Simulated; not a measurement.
## K2PtS2: one change and its effect

System: K2PtS2 (Immm, 5 atoms in the cell).
Method of run 1: DFT PBEsol, scalar-relativistic, plane waves, PAW, no spin polarisation.

The structure derives from an entry of the Crystallography Open Database. Text and figures count atoms from 1; the logs count them from 0 in places.

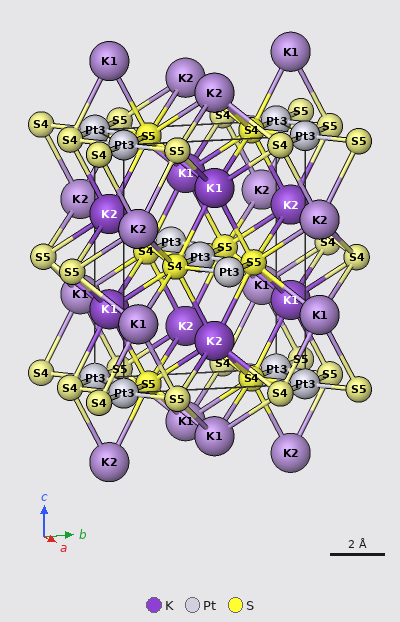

Figure 1. The input geometry (ball-and-stick view of the cell 2 times as large as that of the calculation, set on its symmetry axes, seen slightly off an axis; neighbours outside the cell are drawn fainter; atoms are numbered from 1 in the order of the input).

## Input file, run 1
```yaml
crystal:
  lattice:
    - [-1.795, 3.54, 4.685]
    - [1.795, -3.54, 4.685]
    - [1.795, 3.54, -4.685]
  atoms:
    - { symbol: K, position: [0.308, 0.808, 0.5] }
    - { symbol: K, position: [0.692, 0.192, 0.5] }
    - { symbol: Pt, position: [0.0, 0.0, 0.0] }
    - { symbol: S, position: [0.784, 0.5, 0.284] }
    - { symbol: S, position: [0.216, 0.5, 0.716] }
basis:
  ecutwfc: 420
kpoints:
  mp_grid: { grid: [8, 8, 8] }
hamiltonian:
  xc: pbesol
scf:
  occupations: { method: gaussian, width: 0.05 }
output:
  forces: true
  stress: true
  eigenvalues: true
```

Hardware: 1 thread of an x86-64 CPU, shared host.

## Output, shortened to warnings, some set-up lines, iterations and results (run 1)
```
Basis set: ecut = 420 eV, 2301 PW (Γ), exchange–correlation on 90×90×90 points (8 copies of the dense FFT grid, shifted against one another)
Symmetry: 8 space group operations
k-points: 95 of 512
Initial density: superposition of atomic densities (neutral atoms: chi_scale 0, normalization atom), corrected by the library's trained network
[...]
SCF iter   1: F=—  HF=-17190.507235 eV  |F-HF|=—  |Δ(HF+E_count)|=         —  Δρ=3.93e-3  dr2=2.72e-2  ethr=1.77e-3  ⟨swp⟩=7.8  Hψ=12760  notcnv=0
SCF iter   2: F=—  HF=-17190.502082 eV  |F-HF|=—  |Δ(HF+E_count)|=   5.15e-3  Δρ=1.78e-3  dr2=5.45e-3  ethr=5.68e-5  ⟨swp⟩=2.2  Hψ=4413  notcnv=0  defer=4
SCF iter   3: F=—  HF=-17190.501269 eV  |F-HF|=—  |Δ(HF+E_count)|=   8.13e-4  Δρ=7.26e-4  dr2=8.69e-4  ethr=1.13e-5  ⟨swp⟩=2.0  Hψ=3681  notcnv=0
SCF iter   4: F=—  HF=-17190.501214 eV  |F-HF|=—  |Δ(HF+E_count)|=   5.46e-5  Δρ=2.65e-4  dr2=1.37e-4  ethr=1.81e-6  ⟨swp⟩=2.0  Hψ=3609  notcnv=0
SCF iter   5: F=—  HF=-17190.501263 eV  |F-HF|=—  |Δ(HF+E_count)|=   4.83e-5  Δρ=6.31e-5  dr2=9.57e-6  ethr=2.86e-7  ⟨swp⟩=2.3  Hψ=3719  notcnv=0
SCF iter   6: F=—  HF=-17190.501228 eV  |F-HF|=—  |Δ(HF+E_count)|=   3.47e-5  Δρ=1.82e-5  dr2=5.99e-7  ethr=1.99e-8  ⟨swp⟩=2.1  Hψ=4283  notcnv=0
SCF iter   7: F=-17190.501228 eV  HF=-17190.501228 eV  |F-HF|=1.11e-8  |Δ(HF+E_count)|=   4.51e-7  Δρ=3.86e-6  dr2=2.70e-8  ethr=2.08e-10  ⟨swp⟩=5.9  Hψ=11197  notcnv=0
SCF 1 converged in 7 iterations: F = -17190.501228 eV  dr2 = 2.70e-8
SCF converged after 7 iterations
Free energy (F): -17190.501228 eV
Harris-Foulkes:  -17190.501228 eV  (|F-HF|=1.11e-8)
Internal energy: -17190.501228 eV  (E = F + TS)
E sigma→0 (E₀):  -17190.501228 eV
Fermi energy:    8.030312 eV
--- Per-component energies (eV) ---
  E_band       = -541.760845
  E_kinetic    = 1363.156479
  E_local      = -4404.492762  (includes V_loc(G=0)·N_el)
  E_nonlocal   = 286.739764
  E_hartree    = 1690.156431
  E_xc         = -721.300276
  E_vxc        = -806.866981  (∫ρ·V_xc dr)
  E_paw        = -12008.630889  (= ΣΔE_a)
  E_vpaw       = -360.605438  (= ΣTr[D̂ρ^β])
  E_aug_tail   = 0.000177  (compensation charges beyond the density's cutoff)
  E_ewald      = -3396.756802
  E_core_change = 0.626650  (= ΣΔE_core)
  E_smearing   = -0.000000  (= −TS)
  E_closure    = 0.000000  (closes the sum)
  Σ components = -17190.501228   (vs F -17190.501228, Δ=0.00e0)
--- Forces (eV/Å), atoms counted from 1 ---
  atom   1  K      0.00000000     0.00000000    -0.04764096
  atom   2  K      0.00000000     0.00000000     0.04764096
  atom   3  Pt     0.00000000     0.00000000     0.00000000
  atom   4  S      0.00000000     0.09894634     0.00000000
  atom   5  S      0.00000000    -0.09894634     0.00000000
  max |Σ_I F_I| component: 1.39e-17 eV/Å
--- Stress (GPa, compression-positive) ---
        0.058992       0.000000       0.000000
        0.000000      -0.940799       0.000000
        0.000000       0.000000      -0.183379
  P = ⅓ Tr σ = -0.3551 GPa (-3.551 kbar)
```

Run 2 used a changed input.

## The two runs side by side

| quantity | run 1 | run 2 |
| --- | --- | --- |
| outcome | converged | converged |
| free energy per atom (eV) | −3438.1002 | −3438.1002 |
| gap on the mesh (eV) | 1.16 | 1.22 |
| pressure (GPa) | −0.36 | −0.36 |
| largest force (eV/Å) | 0.099 | 0.099 |
| SCF iterations | 7 | 7 |
| irreducible k-points | 95 | 171 |
| plane waves at Γ | 2301 | 2301 |
| wall time (shared host) | 21 s | 34 s |

What was changed in the input?

The change (lines with − go, lines with + come):
```diff
-  mp_grid: { grid: [8, 8, 8] }
+  mp_grid: { grid: [10, 10, 10] }
```

The free energy of run 2 is 0.02 meV per atom higher, which measures how much it depends on this numerical setting. The gap on the mesh goes from 1.16 to 1.22 eV. The number of SCF iterations is the same. The irreducible k-points go from 95 to 171.

## Output, shortened to warnings, some set-up lines, iterations and results (run 2)
```
Basis set: ecut = 420 eV, 2301 PW (Γ), exchange–correlation on 90×90×90 points (8 copies of the dense FFT grid, shifted against one another)
Symmetry: 8 space group operations
k-points: 171 of 1000
Initial density: superposition of atomic densities (neutral atoms: chi_scale 0, normalization atom), corrected by the library's trained network
[...]
SCF iter   1: F=—  HF=-17190.507248 eV  |F-HF|=—  |Δ(HF+E_count)|=         —  Δρ=3.93e-3  dr2=2.72e-2  ethr=1.77e-3  ⟨swp⟩=7.7  Hψ=22959  notcnv=0
SCF iter   2: F=—  HF=-17190.502004 eV  |F-HF|=—  |Δ(HF+E_count)|=   5.24e-3  Δρ=1.77e-3  dr2=5.45e-3  ethr=5.67e-5  ⟨swp⟩=2.3  Hψ=7993  notcnv=0  defer=10
SCF iter   3: F=—  HF=-17190.501191 eV  |F-HF|=—  |Δ(HF+E_count)|=   8.13e-4  Δρ=7.27e-4  dr2=8.74e-4  ethr=1.13e-5  ⟨swp⟩=2.1  Hψ=6816  notcnv=0
SCF iter   4: F=—  HF=-17190.501131 eV  |F-HF|=—  |Δ(HF+E_count)|=   6.05e-5  Δρ=2.65e-4  dr2=1.37e-4  ethr=1.82e-6  ⟨swp⟩=2.0  Hψ=6496  notcnv=0
SCF iter   5: F=—  HF=-17190.501180 eV  |F-HF|=—  |Δ(HF+E_count)|=   4.90e-5  Δρ=6.27e-5  dr2=9.51e-6  ethr=2.86e-7  ⟨swp⟩=2.4  Hψ=6773  notcnv=0
SCF iter   6: F=—  HF=-17190.501147 eV  |F-HF|=—  |Δ(HF+E_count)|=   3.32e-5  Δρ=1.74e-5  dr2=5.52e-7  ethr=1.98e-8  ⟨swp⟩=2.1  Hψ=7728  notcnv=0
SCF iter   7: F=-17190.501147 eV  HF=-17190.501147 eV  |F-HF|=9.86e-9  |Δ(HF+E_count)|=   4.09e-7  Δρ=3.74e-6  dr2=2.59e-8  ethr=2.08e-10  ⟨swp⟩=6.0  Hψ=20220  notcnv=0
SCF 1 converged in 7 iterations: F = -17190.501147 eV  dr2 = 2.59e-8
SCF converged after 7 iterations
Free energy (F): -17190.501147 eV
Harris-Foulkes:  -17190.501147 eV  (|F-HF|=9.86e-9)
Internal energy: -17190.501147 eV  (E = F + TS)
E sigma→0 (E₀):  -17190.501147 eV
Fermi energy:    8.058731 eV
--- Per-component energies (eV) ---
  E_band       = -541.762109
  E_kinetic    = 1363.156698
  E_local      = -4404.491321  (includes V_loc(G=0)·N_el)
  E_nonlocal   = 286.739261
  E_hartree    = 1690.155284
  E_xc         = -721.300373
  E_vxc        = -806.867105  (∫ρ·V_xc dr)
  E_paw        = -12008.630720  (= ΣΔE_a)
  E_vpaw       = -360.605170  (= ΣTr[D̂ρ^β])
  E_aug_tail   = 0.000177  (compensation charges beyond the density's cutoff)
  E_ewald      = -3396.756802
  E_core_change = 0.626650  (= ΣΔE_core)
  E_smearing   = -0.000000  (= −TS)
  E_closure    = 0.000000  (closes the sum)
  Σ components = -17190.501147   (vs F -17190.501147, Δ=0.00e0)
--- Forces (eV/Å), atoms counted from 1 ---
  atom   1  K      0.00000000     0.00000000    -0.04763555
  atom   2  K      0.00000000     0.00000000     0.04763555
  atom   3  Pt     0.00000000     0.00000000     0.00000000
  atom   4  S      0.00000000     0.09923069     0.00000000
  atom   5  S      0.00000000    -0.09923069     0.00000000
  max |Σ_I F_I| component: 1.39e-17 eV/Å
--- Stress (GPa, compression-positive) ---
        0.059214       0.000000       0.000000
        0.000000      -0.941006       0.000000
        0.000000       0.000000      -0.183438
  P = ⅓ Tr σ = -0.3551 GPa (-3.551 kbar)
```

For both runs: Spin–orbit coupling is left out, which matters for Pt.
